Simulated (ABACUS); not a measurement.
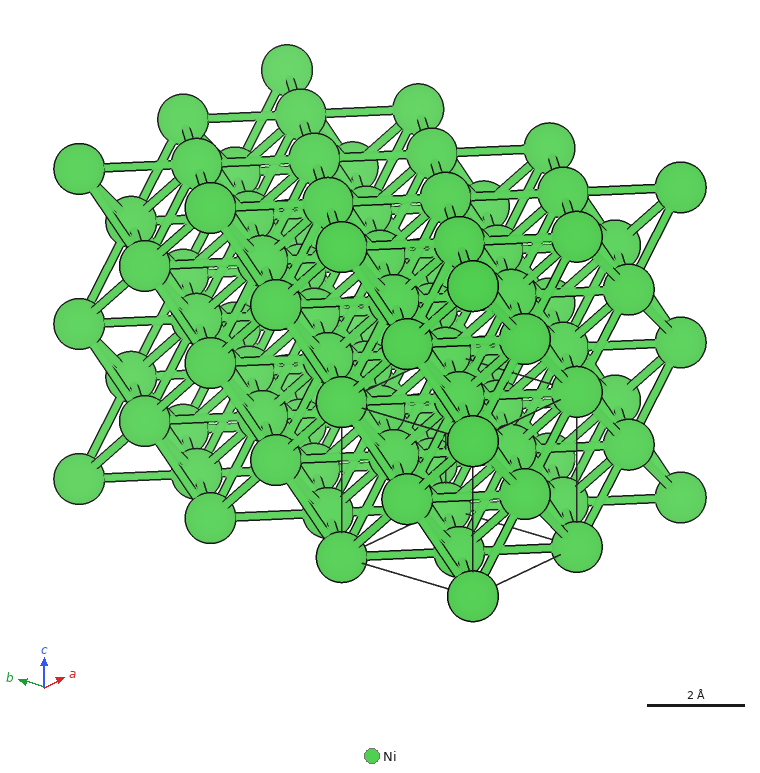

**Figure 1.** The starting structure (ball-and-stick view of the cell 4 times as large as that of the calculation, set on its symmetry axes, repeated 2 × 3 × 2, seen at an oblique angle).

# Ni: geometry relaxation (part 1 of 3)

Ni (Fm-3m, 1 atom in the cell), computed with Kohn-Sham DFT of a periodic cell, PBE, PseudoDojo NC SR 0.5 PBE standard, spin-polarised (ABACUS 3.10.1).

The structure derives from a Materials Project entry.

**Input file**
```python
"""Relaxation by an ASE optimiser with ABACUS as a small file-based calculator."""
import re
import subprocess
import spglib
from ase import Atoms
import numpy as np
from ase.calculators.calculator import Calculator, all_changes
from ase.filters import FrechetCellFilter
from ase.io import read
from ase.optimize import FIRE
from ase.stress import full_3x3_to_voigt_6_stress
from ase.units import Bohr, GPa

atoms = read("Ni.cif")
cell, frac, numbers = spglib.standardize_cell((atoms.cell[:], atoms.get_scaled_positions(), atoms.numbers), to_primitive=True, symprec=1e-4)
atoms = Atoms(numbers=numbers, cell=cell, scaled_positions=frac, pbc=True)  # the primitive cell
atoms = atoms[(-atoms.numbers).argsort(kind="stable")]  # ABACUS lists atoms element by element
pseudo = {'Ni': 'Ni.upf'}
orbital = {'Ni': 'Ni_confined-atom_7au_2s1p1d.orb'}
magmoms = [1.0]
kmesh = [12, 12, 12]
params = {
    'suffix': 'Ni',
    'calculation': 'scf',
    'basis_type': 'lcao',
    'pseudo_dir': './',
    'orbital_dir': './',
    'symmetry': 1,
    'dft_functional': 'pbe',
    'ecutwfc': 100,
    'pseudo_rcut': 10,
    'nspin': 2,
    'nbands': 10,
    'ks_solver': 'genelpa',
    'smearing_method': 'fd',
    'smearing_sigma': 0.00367493,
    'scf_thr': 1e-07,
    'scf_nmax': 100,
    'mixing_type': 'broyden',
    'mixing_beta': 0.4,
    'cal_force': 1,
    'cal_stress': 1,
    'out_mul': 1,
}


def write_input(atoms):
    symbols = atoms.get_chemical_symbols()
    elements = list(dict.fromkeys(symbols))
    lines = ["ATOMIC_SPECIES"] + [f"{e} {atoms.get_masses()[symbols.index(e)]:.4f} {pseudo[e]}" for e in elements]
    if orbital:
        lines += ["", "NUMERICAL_ORBITAL"] + [orbital[e] for e in elements]
    lines += ["", "LATTICE_CONSTANT", f"{1 / Bohr:.10f}", "", "LATTICE_VECTORS"]
    lines += [" ".join(f"{x:.10f}" for x in v) for v in atoms.cell]
    lines += ["", "ATOMIC_POSITIONS", "Direct"]
    for e in elements:
        lines += ["", e, "0.0", str(symbols.count(e))]
        for i, p in enumerate(atoms.get_scaled_positions(wrap=False)):
            if symbols[i] == e:
                mag = "" if magmoms is None else " mag " + " ".join(str(x) for x in (magmoms[i] if isinstance(magmoms[i], list) else [magmoms[i]]))
                lines.append(" ".join(f"{x:.10f}" for x in p) + " 1 1 1" + mag)
    open("STRU", "w").write("\n".join(lines) + "\n")
    open("KPT", "w").write("K_POINTS\n0\nGamma\n%d %d %d 0 0 0\n" % tuple(kmesh))
    open("INPUT", "w").write("INPUT_PARAMETERS\n" + "".join(f"{k:<20s}{v}\n" for k, v in params.items()))


class Abacus(Calculator):
    implemented_properties = ["energy", "free_energy", "forces", "stress"]

    def calculate(self, atoms=None, properties=("energy",), system_changes=all_changes):
        super().calculate(atoms, properties, system_changes)
        write_input(self.atoms)
        subprocess.run(['mpirun', '-np', '4', 'abacus'], check=True)
        log = open("OUT.Ni/running_scf.log").read()
        if "charge density convergence is achieved" not in log:
            raise RuntimeError("SCF not converged")
        rows = lambda title, n: np.array([l.split()[-3:] for l in log.split(title)[-1].split("\n")[2:2 + n]], float)
        energy = float(re.findall(r"FINAL_ETOT_IS (\S+)", log)[-1])
        stress = -rows("TOTAL-STRESS", 3) / 10 * GPa  # ABACUS prints kbar, compression positive
        self.results = dict(energy=energy, free_energy=energy, forces=rows("TOTAL-FORCE", len(self.atoms)), stress=full_3x3_to_voigt_6_stress(stress))


atoms.calc = Abacus()
opt = FIRE(FrechetCellFilter(atoms), logfile="opt.log", trajectory="relax.traj")
print("optimiser converged:", opt.run(fmax=0.02, steps=60))
```

**File Ni.cif**
```
data_Ni
_cell_length_a 3.47514587
_cell_length_b 3.47514587
_cell_length_c 3.47514587
_cell_angle_alpha 90.00000000
_cell_angle_beta 90.00000000
_cell_angle_gamma 90.00000000
_space_group_name_H-M_alt 'Fm-3m'
_space_group_name_Hall '-F 4 2 3'
_space_group_IT_number 225
loop_
_space_group_symop_operation_xyz
'x,y,z'
'-x,-y,-z'
'-y,x,z'
'y,-x,-z'
'-x,-y,z'
'x,y,-z'
'y,-x,z'
'-y,x,-z'
'x,-y,-z'
'-x,y,z'
'-y,-x,-z'
'y,x,z'
'-x,y,-z'
'x,-y,z'
'y,x,-z'
'-y,-x,z'
'z,x,y'
'-z,-x,-y'
'z,-y,x'
'-z,y,-x'
'z,-x,-y'
'-z,x,y'
'z,y,-x'
'-z,-y,x'
'-z,x,-y'
'z,-x,y'
'-z,-y,-x'
'z,y,x'
'-z,-x,y'
'z,x,-y'
'-z,y,x'
'z,-y,-x'
'y,z,x'
'-y,-z,-x'
'x,z,-y'
'-x,-z,y'
'-y,z,-x'
'y,-z,x'
'-x,z,y'
'x,-z,-y'
'-y,-z,x'
'y,z,-x'
'-x,-z,-y'
'x,z,y'
'y,-z,-x'
'-y,z,x'
'x,-z,y'
'-x,z,-y'
'x,y+1/2,z+1/2'
'-x,-y+1/2,-z+1/2'
'-y,x+1/2,z+1/2'
'y,-x+1/2,-z+1/2'
'-x,-y+1/2,z+1/2'
'x,y+1/2,-z+1/2'
'y,-x+1/2,z+1/2'
'-y,x+1/2,-z+1/2'
'x,-y+1/2,-z+1/2'
'-x,y+1/2,z+1/2'
'-y,-x+1/2,-z+1/2'
'y,x+1/2,z+1/2'
'-x,y+1/2,-z+1/2'
'x,-y+1/2,z+1/2'
'y,x+1/2,-z+1/2'
'-y,-x+1/2,z+1/2'
'z,x+1/2,y+1/2'
'-z,-x+1/2,-y+1/2'
'z,-y+1/2,x+1/2'
'-z,y+1/2,-x+1/2'
'z,-x+1/2,-y+1/2'
'-z,x+1/2,y+1/2'
'z,y+1/2,-x+1/2'
'-z,-y+1/2,x+1/2'
'-z,x+1/2,-y+1/2'
'z,-x+1/2,y+1/2'
'-z,-y+1/2,-x+1/2'
'z,y+1/2,x+1/2'
'-z,-x+1/2,y+1/2'
'z,x+1/2,-y+1/2'
'-z,y+1/2,x+1/2'
'z,-y+1/2,-x+1/2'
'y,z+1/2,x+1/2'
'-y,-z+1/2,-x+1/2'
'x,z+1/2,-y+1/2'
'-x,-z+1/2,y+1/2'
'-y,z+1/2,-x+1/2'
'y,-z+1/2,x+1/2'
'-x,z+1/2,y+1/2'
'x,-z+1/2,-y+1/2'
'-y,-z+1/2,x+1/2'
'y,z+1/2,-x+1/2'
'-x,-z+1/2,-y+1/2'
'x,z+1/2,y+1/2'
'y,-z+1/2,-x+1/2'
'-y,z+1/2,x+1/2'
'x,-z+1/2,y+1/2'
'-x,z+1/2,-y+1/2'
'x+1/2,y,z+1/2'
'-x+1/2,-y,-z+1/2'
'-y+1/2,x,z+1/2'
'y+1/2,-x,-z+1/2'
'-x+1/2,-y,z+1/2'
'x+1/2,y,-z+1/2'
'y+1/2,-x,z+1/2'
'-y+1/2,x,-z+1/2'
'x+1/2,-y,-z+1/2'
'-x+1/2,y,z+1/2'
'-y+1/2,-x,-z+1/2'
'y+1/2,x,z+1/2'
'-x+1/2,y,-z+1/2'
'x+1/2,-y,z+1/2'
'y+1/2,x,-z+1/2'
'-y+1/2,-x,z+1/2'
'z+1/2,x,y+1/2'
'-z+1/2,-x,-y+1/2'
'z+1/2,-y,x+1/2'
'-z+1/2,y,-x+1/2'
'z+1/2,-x,-y+1/2'
'-z+1/2,x,y+1/2'
'z+1/2,y,-x+1/2'
'-z+1/2,-y,x+1/2'
'-z+1/2,x,-y+1/2'
'z+1/2,-x,y+1/2'
'-z+1/2,-y,-x+1/2'
'z+1/2,y,x+1/2'
'-z+1/2,-x,y+1/2'
'z+1/2,x,-y+1/2'
'-z+1/2,y,x+1/2'
'z+1/2,-y,-x+1/2'
'y+1/2,z,x+1/2'
'-y+1/2,-z,-x+1/2'
'x+1/2,z,-y+1/2'
'-x+1/2,-z,y+1/2'
'-y+1/2,z,-x+1/2'
'y+1/2,-z,x+1/2'
'-x+1/2,z,y+1/2'
'x+1/2,-z,-y+1/2'
'-y+1/2,-z,x+1/2'
'y+1/2,z,-x+1/2'
'-x+1/2,-z,-y+1/2'
'x+1/2,z,y+1/2'
'y+1/2,-z,-x+1/2'
'-y+1/2,z,x+1/2'
'x+1/2,-z,y+1/2'
'-x+1/2,z,-y+1/2'
'x+1/2,y+1/2,z'
'-x+1/2,-y+1/2,-z'
'-y+1/2,x+1/2,z'
'y+1/2,-x+1/2,-z'
'-x+1/2,-y+1/2,z'
'x+1/2,y+1/2,-z'
'y+1/2,-x+1/2,z'
'-y+1/2,x+1/2,-z'
'x+1/2,-y+1/2,-z'
'-x+1/2,y+1/2,z'
'-y+1/2,-x+1/2,-z'
'y+1/2,x+1/2,z'
'-x+1/2,y+1/2,-z'
'x+1/2,-y+1/2,z'
'y+1/2,x+1/2,-z'
'-y+1/2,-x+1/2,z'
'z+1/2,x+1/2,y'
'-z+1/2,-x+1/2,-y'
'z+1/2,-y+1/2,x'
'-z+1/2,y+1/2,-x'
'z+1/2,-x+1/2,-y'
'-z+1/2,x+1/2,y'
'z+1/2,y+1/2,-x'
'-z+1/2,-y+1/2,x'
'-z+1/2,x+1/2,-y'
'z+1/2,-x+1/2,y'
'-z+1/2,-y+1/2,-x'
'z+1/2,y+1/2,x'
'-z+1/2,-x+1/2,y'
'z+1/2,x+1/2,-y'
'-z+1/2,y+1/2,x'
'z+1/2,-y+1/2,-x'
'y+1/2,z+1/2,x'
'-y+1/2,-z+1/2,-x'
'x+1/2,z+1/2,-y'
'-x+1/2,-z+1/2,y'
'-y+1/2,z+1/2,-x'
'y+1/2,-z+1/2,x'
'-x+1/2,z+1/2,y'
'x+1/2,-z+1/2,-y'
'-y+1/2,-z+1/2,x'
'y+1/2,z+1/2,-x'
'-x+1/2,-z+1/2,-y'
'x+1/2,z+1/2,y'
'y+1/2,-z+1/2,-x'
'-y+1/2,z+1/2,x'
'x+1/2,-z+1/2,y'
'-x+1/2,z+1/2,-y'
loop_
_atom_site_label
_atom_site_type_symbol
_atom_site_symmetry_multiplicity
_atom_site_Wyckoff_symbol
_atom_site_fract_x
_atom_site_fract_y
_atom_site_fract_z
_atom_site_occupancy
Ni1 Ni 4 a 0.0000000000 0.0000000000 0.0000000000 1
```

**File INPUT**
```
INPUT_PARAMETERS
suffix              Ni
calculation         scf
basis_type          lcao
pseudo_dir          ./
orbital_dir         ./
symmetry            1
dft_functional      pbe
ecutwfc             100
pseudo_rcut         10
nspin               2
nbands              10
ks_solver           genelpa
smearing_method     fd
smearing_sigma      0.00367493
scf_thr             1e-07
scf_nmax            100
mixing_type         broyden
mixing_beta         0.4
cal_force           1
cal_stress          1
out_mul             1
```

**File STRU**
```
ATOMIC_SPECIES
Ni 58.6934 Ni.upf

NUMERICAL_ORBITAL
Ni_confined-atom_7au_2s1p1d.orb

LATTICE_CONSTANT
1.8897261258

LATTICE_VECTORS
0.0000000000 1.8921916403 1.8921916403
1.8921916403 0.0000000000 1.8921916403
1.8921916403 1.8921916403 0.0000000000

ATOMIC_POSITIONS
Direct

Ni
0.0
1
0.0000000000 0.0000000000 -0.0000000000 1 1 1 mag 1.0
```

**File KPT**
```
K_POINTS
0
Gamma
12 12 12 0 0 0
```

Machine: 4 threads of Intel Xeon @ 2.50GHz (Skylake/Cascade Lake), 16 GiB of memory available, shared host.

Launched with:
```bash
OMP_NUM_THREADS=1 python run_abacus.py > log
```

**Output**
```
ABACUS v3.10.1

               Atomic-orbital Based Ab-initio Computation at UStc

 ------------------------------------------------------------------------------------

 READING GENERAL INFORMATION
                           global_out_dir = OUT.Ni/
                           global_in_card = INPUT
                               pseudo_dir = ./
                              orbital_dir = ./
                                    DSIZE = 4
                                    GSIZE = 1

 READING UNITCELL INFORMATION
                                    ntype = 1
                  lattice constant (Bohr) = 1.88973
              lattice constant (Angstrom) = 1

 READING ATOM TYPE 1
                               atom label = Ni
                      L=0, number of zeta = 2
                      L=1, number of zeta = 1
                      L=2, number of zeta = 1
             number of atom for this type = 1
               magnetization of element 1 = 1

                        TOTAL ATOM NUMBER = 1
DIRECT COORDINATES
    atom                   x                   y                   z     mag                  vx                  vy                  vz
taud_Ni1            0.0000000000        0.0000000000        0.0000000000  1.0000        0.0000000000        0.0000000000        0.0000000000

                          Volume (Bohr^3) = 91.437
                             Volume (A^3) = 13.5495

 Lattice vectors: (Cartesian coordinate: in unit of a_0)
                   +0            +1.89219            +1.89219
             +1.89219                  +0            +1.89219
             +1.89219            +1.89219                  +0
 Reciprocal vectors: (Cartesian coordinate: in unit of 2 pi/a_0)
            -0.264244           +0.264244           +0.264244
            +0.264244           -0.264244           +0.264244
            +0.264244           +0.264244           -0.264244
 The esolver type has been set to : ksdft_lcao

                PAO radial cut off (Bohr) = 10

 Read in pseudopotential file is Ni.upf
                     pseudopotential type = NC
          exchange-correlation functional = PBE
                 nonlocal core correction = 1
                        valence electrons = 18
                                     lmax = 2
                           number of zeta = 4
                     number of projectors = 6
                           L of projector = 0
                           L of projector = 0
                           L of projector = 1
                           L of projector = 1
                           L of projector = 2
                           L of projector = 2
     initial pseudo atomic orbital number = 10
 The readin total magnetization is 1

 SETUP THE ELECTRONS NUMBER
            electron number of element Ni = 18
      total electron number of element Ni = 18
            AUTOSET number of electrons:  = 18
                           occupied bands = 9
                                   NLOCAL = 10
                                   NBANDS = 10
                                   NBANDS = 10
                                   NLOCAL = 10
```
